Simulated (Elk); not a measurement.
## Single-point calculation of Fe

The run: single-point calculation of Fe (Fmmm, 2 atoms in the cell). Method and program: DFT, LDA (Perdew-Wang), all-electron APW+lo, Dirac cores, scalar-relativistic bands, spin-polarised (Elk 11.2.3 (patched build)).

The structure derives from a Materials Project entry. It belongs to a series of runs on one base structure; here: magnetic structure factors without spin-orbit coupling, Elk.

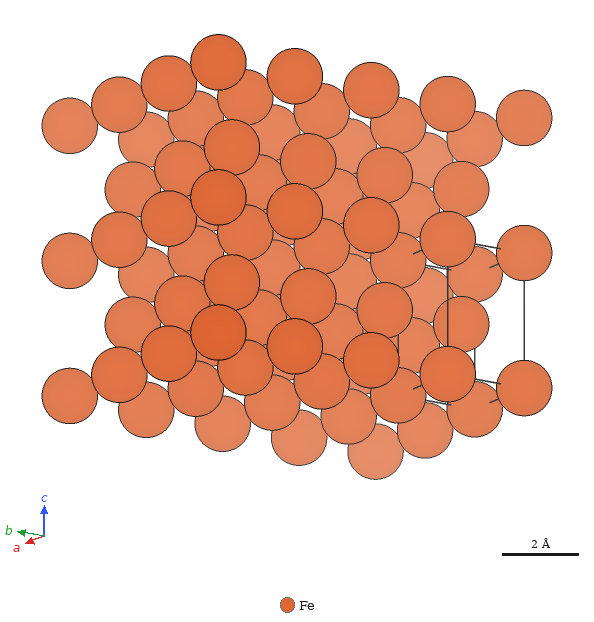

**Figure 1.** The structure (spheres-only view of the cell of the calculation, repeated 3 × 4 × 2, seen at an oblique angle).

Key numbers:

| quantity | value |
| --- | --- |
| outcome | converged |
| space group (tolerance 0.01 Å) | Fmmm (69) |
| total energy | −2541.158939 hartree |
| Fermi energy | 0.375656 hartree |
| hardware | 2 threads of Arm Neoverse V2, 24 GiB of memory available, shared host |
| wall time | 6 min (CPU time 12 min) |
| peak memory | 0.12 GiB |

Notes:

The electronic state found may not be the lowest one.

Input file (elk.in):
```
tasks
  0
  195
  196

xctype
  3

rgkmax
  7.5

gmaxvr
  14.0

lmaxapw
  9

lmaxo
  7

lmaxi
  2

nrmtscf
  1.5

nempty
  14

epspot
  1e-06

epsengy
  1e-05

maxscl
  160

lradstp
  4

swidth
  0.0029399

hmaxvr
  5.0

reducebf
  0.5

spinpol
  .true.

sppath
  './'

avec
  3.21267683825 -3.26211262226 0.00000000000
  3.21267683825 3.26211262226 0.00000000000
  0.00000000000 0.00000000000 7.01032314330

atoms
  1
  'Fe.in'
  2
  0.500000000000 0.500000000000 0.500000000000   0.00000 0.00000 0.50000
  0.000000000000 0.000000000000 0.000000000000   0.00000 0.00000 -0.50000

ngridk
  12 12 8
```

Launch command:
```bash
OMP_NUM_THREADS=2 elk
```

Standard output:
```
┌─────────────────────────────────┐
│ Elk code version 11.2.3 started │
└─────────────────────────────────┘

┌──────────────────┐
│ Current task : 0 │
└──────────────────┘

Info(findsymcrys): atomic basis shift (lattice) :
  0.5000000000      0.5000000000      0.5000000000
See GEOMETRY.OUT for new atomic positions

Info(gndstate): no moment of its own; a second start begins; STATE.OUT holds the state before

┌────────────────────┐
│ Current task : 195 │
└────────────────────┘

Info(sfacrho): density structure factors written to SFACRHO.OUT

 Energy window :   -1100000.000       1100000.000

┌────────────────────┐
│ Current task : 196 │
└────────────────────┘

Info(sfacmag): magnetic structure factors written to SFACMAG_j.OUT
 for magnetic components j =  1
 (this corresponds to the z-component of the magnetisation)

 Energy window :   -1100000.000       1100000.000

┌──────────────────┐
│ Elk code stopped │
└──────────────────┘
```

INFO.OUT (set-up, first and last loops):
```
┌─────────────────────────┐
│ Elk code version 11.2.3 │
└─────────────────────────┘

All units are atomic (Hartree, Bohr, etc.)

┌─────────────────────────────────────────────────┐
│ Ground-state run starting from atomic densities │
└─────────────────────────────────────────────────┘

Lattice vectors :
   3.212676838      -3.262112622       0.000000000
   3.212676838       3.262112622       0.000000000
   0.000000000       0.000000000       7.010323143

Reciprocal lattice vectors :
  0.9778738453     -0.9630546267       0.000000000
  0.9778738453      0.9630546267      -0.000000000
  -0.000000000       0.000000000      0.8962761315

Unit cell volume      :    146.9379667
Brillouin zone volume :    1.688128800

Muffin-tin inner radius fraction :   0.1000000000E-01

Nuclei treated as point charges

Species : 1 (Fe)
 parameters loaded from : Fe.in
 name : iron
 nuclear charge    :   -26.00000000
 electronic charge :    26.00000000
 atomic mass :    101799.2075
 muffin-tin radius :    2.100000000
 number of radial points in muffin-tin :    749
 inner part over the whole radius :   0.9315067798E-02
 number on inner part of muffin-tin    :    529
 approximate nuclear radius :   0.7160107270E-04
 number of mesh points to nuclear radius :    265
 atomic positions (lattice), magnetic fields (Cartesian) :
  1 :   0.00000000  0.00000000  0.00000000    0.00000000  0.00000000  0.50000000
  2 :   0.50000000  0.50000000  0.50000000    0.00000000  0.00000000 -0.50000000

Total number of atoms per unit cell :    2
Total muffin-tin volume :    77.58477217
 ratio of muffin-tin to unit cell volume :   0.5280103835

Spin treatment :
 spin-polarised
 global magnetic field (Cartesian) :    0.000000000       0.000000000       0.000000000
 collinear magnetisation in z-direction

Number of Bravais lattice symmetries :    8
Number of crystal symmetries         :   16
Crystal has inversion symmetry
Real symmetric eigensolver will be used

k-point grid :     12    12     8
k-point offset :    0.000000000       0.000000000       0.000000000
k-point set is reduced with full crystal symmetry group
Total number of k-points :      215

Muffin-tin radius times maximum |G+k| :    7.500000000
 using average radius
Maximum |G+k| for APW functions       :    3.571428571
Maximum (1/2)|G+k|²                   :    6.377551020
Maximum |G| for potential and density :    14.00000000
Constant for pseudocharge density :    7
 order of it for each species :   14
 order of it for pair densities of each species (exact exchange by exxq0 0: 15) :   11
Radial integration step length :    4

G-vector grid sizes :     21    21    32
Number of G-vectors :     6819

Maximum angular momentum used for
 APW functions            :    9
 outer part of muffin-tin :    7
 inner part of muffin-tin :    2

Total nuclear charge    :   -52.00000000
Total core charge       :    20.00000000
Total valence charge    :    32.00000000
Total excess charge     :    0.000000000
Total electronic charge :    52.00000000

Effective Wigner radius, rₛ :   0.8770291419

Number of empty states         :     28
Total number of valence states :     90
Total number of core states    :     20

Third-order local-orbitals added for an l without core states : T
Total number of local-orbitals :     46

Exchange-correlation functional :      3     0     0
 Perdew-Wang/Ceperley-Alder, Phys. Rev. B 45, 13244 (1992)
 gradient requirement :    0
 local density approximation (LDA)

Smearing type :    3
 Fermi-Dirac
Smearing width :   0.2939900000E-02
Effective electronic temperature (K) :    928.3469954

Mixing type :    3
 Broyden mixing, J. Phys. A: Math. Gen. 17, L317 (1984)

Kohn-Sham potential initialised from atomic data

┌──────────────────────────────┐
│ Self-consistent loop started │
└──────────────────────────────┘

┌─────────────────┐
│ Loop number : 1 │
└─────────────────┘

Energies :
 Fermi                       :     0.29866233065789
 sum of occupied eigenvalues :     -1470.4598134351
 electron kinetic            :      2569.0789170064
 core electron kinetic       :      2292.1299561014
 Coulomb                     :     -5003.6184740259
 Coulomb potential           :     -3900.8155740939
 nuclear-nuclear             :     -466.10879349597
 electron-nuclear            :     -5191.6208315034
 Hartree                     :      654.11115097346
 Madelung                    :     -3053.2106869789
 xc potential                :     -138.50257329825
 xc effective B-field        :    -0.17020226632942
 external B-field            :      0.0000000000000
 exchange                    :     -102.51778590824
 correlation                 :     -4.4413285075500
 electron entropic           :    -0.21464549628754E-02
 total energy                :     -2541.5008178903
 (external B-field energy excluded from total)

Charges :
 core                        :    20.00000000
 valence                     :    32.00000000
 interstitial                :    3.350830631
 muffin-tins (core leakage)
  species : 1 (Fe)
   atom 1                    :    24.32458468     ( -0.7484418116E-06)
   atom 2                    :    24.32458468     ( -0.7484418116E-06)
 total in muffin-tins        :    48.64916937
 total calculated charge     :    52.00024198
 total charge                :    52.00000000
 error                       :   0.2419809025E-03

Moments :
 interstitial                :  -0.9768563711E-16
 muffin-tins
  species : 1 (Fe)
   atom 1                    :   -2.102156206
   atom 2                    :    2.102156206
 total in muffin-tins        :    0.000000000
 total moment                :  -0.9768563711E-16

┌─────────────────┐
│ Loop number : 2 │
└─────────────────┘

Energies :
 Fermi                       :     0.29880522151895
 sum of occupied eigenvalues :     -1470.4817061920
 electron kinetic            :      2569.1255530041
 core electron kinetic       :      2292.0761911982
 Coulomb                     :     -5003.7718865644
 Coulomb potential           :     -3900.7560055624
 nuclear-nuclear             :     -466.10879349597
 electron-nuclear            :     -5191.9893534331
 Hartree                     :      654.32626036466
 Madelung                    :     -3053.3938837832
 xc potential                :     -138.63416757954
 xc effective B-field        :    -0.17021940716026
 external B-field            :      0.0000000000000
 exchange                    :     -102.53110382283
 correlation                 :     -4.4417150922491
 electron entropic           :    -0.21509428588234E-02
 total energy                :     -2541.6213034183
 (external B-field energy excluded from total)

Charges :
 core                        :    20.00000000
 valence                     :    32.00000000
 interstitial                :    3.343629069
 muffin-tins (core leakage)
  species : 1 (Fe)
   atom 1                    :    24.32818547     ( -0.7484416393E-06)
   atom 2                    :    24.32818547     ( -0.7484416393E-06)
 total in muffin-tins        :    48.65637093
 total calculated charge     :    52.00024153
 total charge                :    52.00000000
 error                       :   0.2415266301E-03

Moments :
 interstitial                :  -0.3784483654E-16
 muffin-tins
  species : 1 (Fe)
   atom 1                    :   -2.102236093
   atom 2                    :    2.102236093
 total in muffin-tins        :    0.000000000
 total moment                :  -0.3784483654E-16

RMS change in Kohn-Sham potential (target) :   0.3034524261     (  0.1000000000E-05)
Absolute change in total energy (target)   :   0.1204855280     (  0.1000000000E-04)

[... loops left out ...]

┌──────────────────┐
│ Loop number : 51 │
└──────────────────┘

Energies :
 Fermi                       :     0.37565643556690
 sum of occupied eigenvalues :     -1467.1176806652
 electron kinetic            :      2574.1642982227
 core electron kinetic       :      2292.5182885786
 Coulomb                     :     -5008.0229270670
 Coulomb potential           :     -3899.2556942319
 nuclear-nuclear             :     -466.10879349597
 electron-nuclear            :     -5202.0711453805
 Hartree                     :      660.15701180947
 Madelung                    :     -3058.3950799511
 xc potential                :     -141.95202191130
 xc effective B-field        :    -0.74263069180011E-01
 external B-field            :      0.0000000000000
 exchange                    :     -102.83846011918
 correlation                 :     -4.4597645817750
 electron entropic           :    -0.20833397015056E-02
 total energy                :     -2541.1589368850
 (external B-field energy excluded from total)

Charges :
 core                        :    20.00000000
 valence                     :    32.00000000
 interstitial                :    3.141788747
 muffin-tins (core leakage)
  species : 1 (Fe)
   atom 1                    :    24.42910563     ( -0.7484432398E-06)
   atom 2                    :    24.42910563     ( -0.7484432398E-06)
 total in muffin-tins        :    48.85821125
 total calculated charge     :    52.00020110
 total charge                :    52.00000000
 error                       :   0.2011045082E-03

Moments :
 interstitial                :   0.5582517192E-16
 muffin-tins
  species : 1 (Fe)
   atom 1                    :   -1.370309750
   atom 2                    :    1.370309750
 total in muffin-tins        :    0.000000000
 total moment                :   0.5582517192E-16

RMS change in Kohn-Sham potential (target) :   0.5438733564E-07 (  0.1000000000E-05)
Absolute change in total energy (target)   :   0.3115196705E-06 (  0.1000000000E-04)

Info : total energy with the field's less that of the state before :  -0.4052298716E-02

Convergence targets achieved

┌──────────────────┐
│ Loop number : 52 │
└──────────────────┘

Energies :
 Fermi                       :     0.37565632100914
 sum of occupied eigenvalues :     -1467.1176831069
 electron kinetic            :      2574.1642953206
 core electron kinetic       :      2292.5182870332
 Coulomb                     :     -5008.0229266838
 Coulomb potential           :     -3899.2556943642
 nuclear-nuclear             :     -466.10879349597
 electron-nuclear            :     -5202.0711445669
 Hartree                     :      660.15701137900
 Madelung                    :     -3058.3950795017
 xc potential                :     -141.95202165520
 xc effective B-field        :    -0.74262366209818E-01
 external B-field            :      0.0000000000000
 exchange                    :     -102.83845967989
 correlation                 :     -4.4597646384116
 electron entropic           :    -0.20833447279557E-02
 total energy                :     -2541.1589390263
 (external B-field energy excluded from total)

Charges :
 core                        :    20.00000000
 valence                     :    32.00000000
 interstitial                :    3.141788683
 muffin-tins (core leakage)
  species : 1 (Fe)
   atom 1                    :    24.42910566     ( -0.7484433198E-06)
   atom 2                    :    24.42910566     ( -0.7484433198E-06)
 total in muffin-tins        :    48.85821132
 total calculated charge     :    52.00020110
 total charge                :    52.00000000
 error                       :   0.2011042726E-03

Moments :
 interstitial                :   0.1356886399E-16
 muffin-tins
  species : 1 (Fe)
   atom 1                    :   -1.370302944
   atom 2                    :    1.370302944
 total in muffin-tins        :    0.000000000
 total moment                :   0.1356886399E-16

┌──────────────────────────────┐
│ Self-consistent loop stopped │
└──────────────────────────────┘

Wrote STATE.OUT
```

File EVALCORE.OUT:
```
Species :    1 (Fe), atom :    1
 n =  1, l =  0, k =  1 :   -255.9483969
 n =  2, l =  0, k =  1 :   -29.41987335
 n =  2, l =  1, k =  1 :   -25.32028158
 n =  2, l =  1, k =  2 :   -24.86272136

Species :    1 (Fe), atom :    2
 n =  1, l =  0, k =  1 :   -255.9483969
 n =  2, l =  0, k =  1 :   -29.41987335
 n =  2, l =  1, k =  1 :   -25.32028158
 n =  2, l =  1, k =  2 :   -24.86272136
```

File LINENGY.OUT:
```
Species : 1 (Fe), atom : 1
 APW functions :
  l = 0, energy derivative = 0 :   0.1500000000
  l = 1, energy derivative = 0 :   0.1500000000
  l = 2, energy derivative = 0 :   0.1500000000
  l = 3, energy derivative = 0 :   0.1500000000
  l = 4, energy derivative = 0 :   0.1500000000
  l = 5, energy derivative = 0 :   0.1500000000
  l = 6, energy derivative = 0 :   0.1500000000
  l = 7, energy derivative = 0 :   0.1500000000
  l = 8, energy derivative = 0 :   0.1500000000
  l = 9, energy derivative = 0 :   0.1500000000
 local-orbital functions :
  l.o. = 1, l = 0, energy derivative = 0 :   0.1500000000
  l.o. = 1, l = 0, energy derivative = 1 :   0.1500000000
  l.o. = 2, l = 1, energy derivative = 0 :   0.1500000000
  l.o. = 2, l = 1, energy derivative = 1 :   0.1500000000
  l.o. = 3, l = 2, energy derivative = 0 :   0.1500000000
  l.o. = 3, l = 2, energy derivative = 1 :   0.1500000000
  l.o. = 4, l = 0, energy derivative = 0 :   0.1500000000
  l.o. = 4, l = 0, energy derivative = 0 :   -2.798272807
  l.o. = 5, l = 1, energy derivative = 0 :   0.1500000000
  l.o. = 5, l = 1, energy derivative = 0 :   -1.564678190
  l.o. = 6, l = 2, energy derivative = 0 :   0.1500000000
  l.o. = 6, l = 2, energy derivative = 0 :   0.3825442585
  l.o. = 7, l = 2, energy derivative = 0 :   0.1500000000
  l.o. = 7, l = 2, energy derivative = 1 :   0.1500000000
  l.o. = 7, l = 2, energy derivative = 2 :   0.1500000000

Species : 1 (Fe), atom : 2
 APW functions :
  l = 0, energy derivative = 0 :   0.1500000000
  l = 1, energy derivative = 0 :   0.1500000000
  l = 2, energy derivative = 0 :   0.1500000000
  l = 3, energy derivative = 0 :   0.1500000000
  l = 4, energy derivative = 0 :   0.1500000000
  l = 5, energy derivative = 0 :   0.1500000000
  l = 6, energy derivative = 0 :   0.1500000000
  l = 7, energy derivative = 0 :   0.1500000000
  l = 8, energy derivative = 0 :   0.1500000000
  l = 9, energy derivative = 0 :   0.1500000000
 local-orbital functions :
  l.o. = 1, l = 0, energy derivative = 0 :   0.1500000000
  l.o. = 1, l = 0, energy derivative = 1 :   0.1500000000
  l.o. = 2, l = 1, energy derivative = 0 :   0.1500000000
  l.o. = 2, l = 1, energy derivative = 1 :   0.1500000000
  l.o. = 3, l = 2, energy derivative = 0 :   0.1500000000
  l.o. = 3, l = 2, energy derivative = 1 :   0.1500000000
  l.o. = 4, l = 0, energy derivative = 0 :   0.1500000000
  l.o. = 4, l = 0, energy derivative = 0 :   -2.798272807
  l.o. = 5, l = 1, energy derivative = 0 :   0.1500000000
  l.o. = 5, l = 1, energy derivative = 0 :   -1.564678190
  l.o. = 6, l = 2, energy derivative = 0 :   0.1500000000
  l.o. = 6, l = 2, energy derivative = 0 :   0.3825442585
  l.o. = 7, l = 2, energy derivative = 0 :   0.1500000000
  l.o. = 7, l = 2, energy derivative = 1 :   0.1500000000
  l.o. = 7, l = 2, energy derivative = 2 :   0.1500000000
```
